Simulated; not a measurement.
# BP: geometry relaxation (part 1 of 7)

BP (14 atoms in the cell), computed with DFT PBE, scalar-relativistic, plane waves, PAW, spin-polarised.

The structure derives from an entry of the Crystallography Open Database. The run did not end well. It belongs to a series of runs on one base structure; here: cluster of 14 atoms cut as a sphere about cell point 3/8, atoms shaken. Figures and captions count atoms from 1; the log counts them from 0 in places.

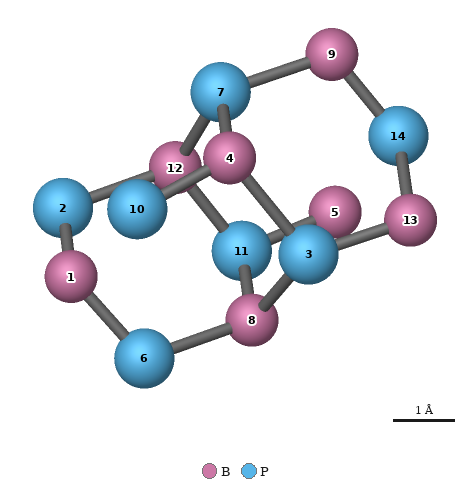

Fig. 1: The structure as given in the input (ball-and-stick view of the molecule without its box, seen at a tilt; atoms are numbered from 1 in the order of the input). An atom can appear more than once, as a periodic image.

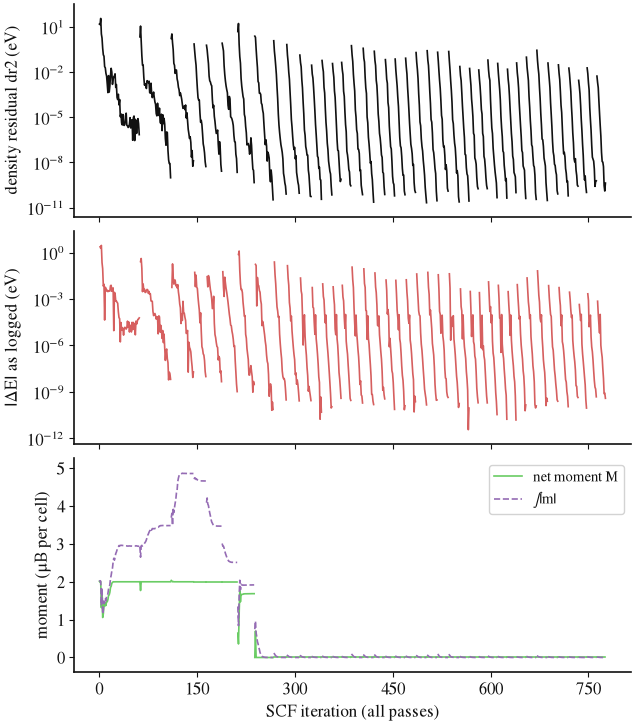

Fig. 2: Convergence of the self-consistent field: density residual dr2, size of the energy change and magnetic moment against the SCF iteration. The dotted lines part the SCF passes of the relaxation: geometry steps, rejected trials and re-solves on a re-selected basis. The 40 passes take 13 to 62 iterations each, 776 in all. The net moment goes from 2.0 to 0.0 μB per cell, and ∫|m| falls to zero.

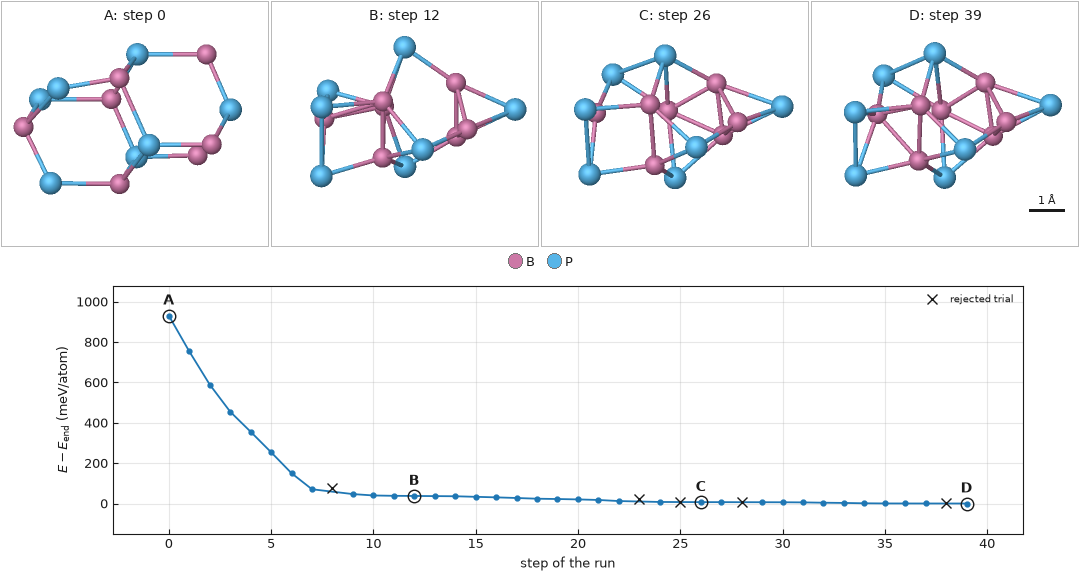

Fig. 3: Frames of the relaxation (ball-and-stick view of the molecule without its box, seen at a tilt) above the curves, on which the letters mark them (the first geometry is step 0 here and step 1 in the log).

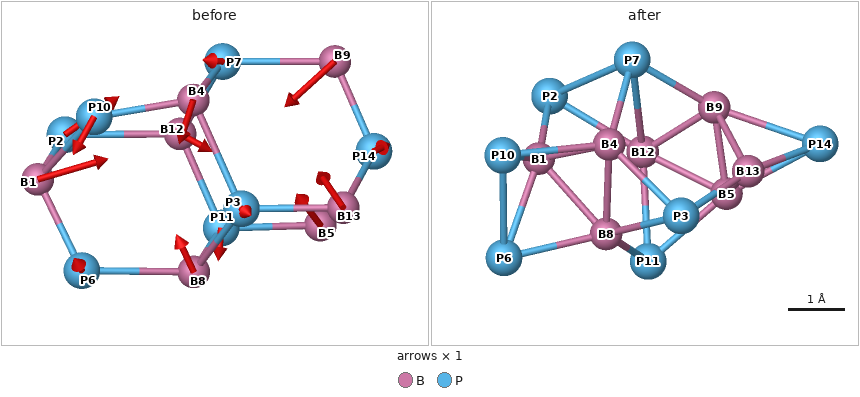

Fig. 4: Before (left) and after (right) the relaxation, at one scale (ball-and-stick view of the molecule without its box, seen at a tilt). The red arrows give the displacements, at true length. The relaxation stopped without meeting its thresholds, so the last structure isn't shown to be converged. Over 39 geometry steps the energy falls by 13.036 eV. The largest force component goes from 2.9 to 0.031 eV/Å. The line search rejected the trial steps at points 8, 23, 25, 28, 38 (counted from 0) and went back. B1 moves most after the best rigid fit: 1.34 Å. Largest moves by element: B 1.34 Å, P 1.23 Å. Among the contacts that change: B5–B9 3.351 → 1.641 Å, B5–B13 3.492 → 1.840 Å, B1–B4 3.422 → 1.781 Å, B9–B12 3.290 → 1.742 Å. New near contacts form: B1–B4 (3.42 → 1.78 Å), B1–B8 (3.28 → 1.84 Å), B4–B8 (3.43 → 1.91 Å), B5–B12 (3.05 → 1.73 Å). Among the angles that change: B1–P10–B4 117.1° → 53.1°, P3–B13–P14 107.0° → 170.2°, B9–P7–B12 109.4° → 47.4°. (Atoms are counted from 1 in the order of the input.)

The input and output of the run follow.

Input:
```yaml
crystal:
  lattice:
    - [14.2, 0.0, 0.0]
    - [0.0, 14.5, 0.0]
    - [0.0, 0.0, 14.8]
  atoms:
    - { symbol: B, position: [0.3892661288, 0.3708441603, 0.3734387717], spin: 0.4 }
    - { symbol: P, position: [0.4555447296, 0.4480786704, 0.3122158251], spin: 0.4 }
    - { symbol: P, position: [0.4691173217, 0.4650775379, 0.6130270852], spin: 0.4 }
    - { symbol: B, position: [0.3779849298, 0.5456852122, 0.5283614513], spin: 0.4 }
    - { symbol: B, position: [0.7096785181, 0.5317626132, 0.5245157528], spin: 0.4 }
    - { symbol: P, position: [0.457205792, 0.3036943231, 0.4569278938], spin: 0.4 }
    - { symbol: P, position: [0.4640691643, 0.620571723, 0.4582781212], spin: 0.4 }
    - { symbol: B, position: [0.5509128155, 0.3808047859, 0.5309832427], spin: 0.4 }
    - { symbol: B, position: [0.5460653999, 0.6973198579, 0.5418629866], spin: 0.4 }
    - { symbol: P, position: [0.3107527795, 0.4597700101, 0.4650206628], spin: 0.4 }
    - { symbol: P, position: [0.6261632206, 0.458787523, 0.46308167], spin: 0.4 }
    - { symbol: B, position: [0.5443656533, 0.5285092346, 0.3933026973], spin: 0.4 }
    - { symbol: B, position: [0.5375371188, 0.5348238099, 0.692974863], spin: 0.4 }
    - { symbol: P, position: [0.6137871989, 0.6289299628, 0.6174210706], spin: 0.4 }
basis:
  ecutwfc: 420
kpoints:
  mp_grid: { grid: [1, 1, 1] }
hamiltonian:
  xc: pbe
scf:
  occupations: { method: gaussian, width: 0.05 }
  lower_state_search: "off"
output:
  forces: true
  eigenvalues: true
  populations: true
  write_density: true
  write_potential: true
  elf: true
  volumetric_format: npy
magnetization:
  spin_polarized: true
relax:
  adjacent_minimum: "off"
  f_tol: 0.03
  max_steps: 40
```

Launch command:
```bash
dft run input.yaml --threads 4 --pin off --max-ram 11264MiB --backend cpu --events-out ev --progress --plain --runs-dir out
```

The program's output:
```
Engine: dft, x86_64-unknown-linux-gnu
Pseudopotentials: kind: paw
Pseudopotential: B, paw, valence charge 3, recommended cutoff 420 eV (normal), B.paw
Pseudopotential: P, paw, valence charge 5, recommended cutoff 420 eV (normal), P.paw
Functional definition: PBE
  parameter kappa = 0.804
  parameter beta = 0.06672455060314922
  exchange = pbe_x(kappa = kappa, mu = beta*pi^2/3)
  correlation = pbe_c(beta = beta)
Crystal: 14 atoms, lattice volume = 3047.320 Å³
Basis set: ecut = 420 eV, 59527 PW (Γ), exchange–correlation on 192×200×200 points (8 copies of the dense FFT grid, shifted against one another)
Bands: 45, of which v1, the nominal top of the filled ones, is band 28 counted from 1 (27 counted from 0)
Symmetry: 1 space group operations
Space group: P1 (ITA 1), of the structure as read, at distance tolerance 1.4e-4 Å
Magnetic group: BNS 1.1 (UNI 1), of the structure as read, at distance tolerance 1.4e-4 Å
k-points: 1
Non-local potential: B, projectors of the file, l = 0: 2, l = 1: 2, l = 2: 1
Non-local potential: P, projectors of the file, l = 0: 2, l = 1: 2, l = 2: 2
PAW form: soft (Blöchl's): semilocal exchange-correlation on the pseudo side does not see the compensation charge
PAW one-centre angular grid: B, 110 points (default); XC on 64 Gauss nodes
PAW one-centre angular grid: P, 110 points (default); XC on 64 Gauss nodes
Initial density: superposition of atomic densities (neutral atoms: chi_scale 0, normalization atom)
Starting moments: Σ|m| = 5.6 μB on 14 of 14 sites
Initial wavefunctions: pseudopotential atomic-orbital guess
Functional: x = pbe(κ = 0.804, μ = 0.2195149727645171), c = pbe(β = 0.06672455060314922)
```

The PBE relaxation behind this (14 atoms in its input) lasted 7.8 min of wall time on 4 threads of Intel Xeon 6975P-C (Granite Rapids), with a peak memory of 2.1 GiB. The host was shared, so the time is rough. The program was a development build.
